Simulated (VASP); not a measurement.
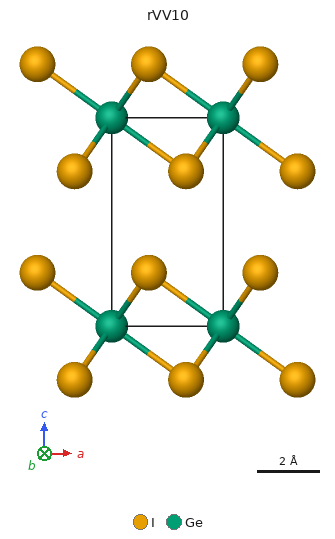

Crystalline GeI2 (set up in P-3m1), relaxed (cell and atoms) with several dispersion corrections. The picture shows the result with rVV10. Style: ball-and-stick. Shown: the cell of the calculation, along the b axis.

Computed with VASP 6.6.1: PBEsol, VASP PAW PBE potentials, recommended. Set-up: plane-wave cutoff 600 eV; k-point mesh 8 × 8 × 4; occupations fermi-dirac; smearing width 0.05 eV; no spin polarisation.

| dispersion correction | volume (Å³/atom) | a (Å) | c (Å) |
| --- | --- | --- | --- |
| D3(BJ) | ? | ? | ? |
| rVV10 | 34.077 | 4.177 | 6.767 |
| D3 | 33.722 | 4.166 | 6.732 |
| none | 34.966 | 4.192 | 6.891 |
| D4 | 33.059 | 4.149 | 6.651 |

Fill in the missing row.

Answer. With D3(BJ) the volume is the smallest of the series, below D4 (33.059). The calculation gives 32.221 Å³/atom (a = 4.126 Å, c = 6.557 Å). In order of volume: D3(BJ) < D4 < D3 < rVV10 < none; the spread is 8.5 %.

Run times: 5 timed runs behind this (inputs of 3 atoms) needed 90 s to 10 min of wall time each (median 3.5 min), on one MPI rank of AMD EPYC 9R45 (Zen 5). The hosts were shared with other jobs, which can slow a run.
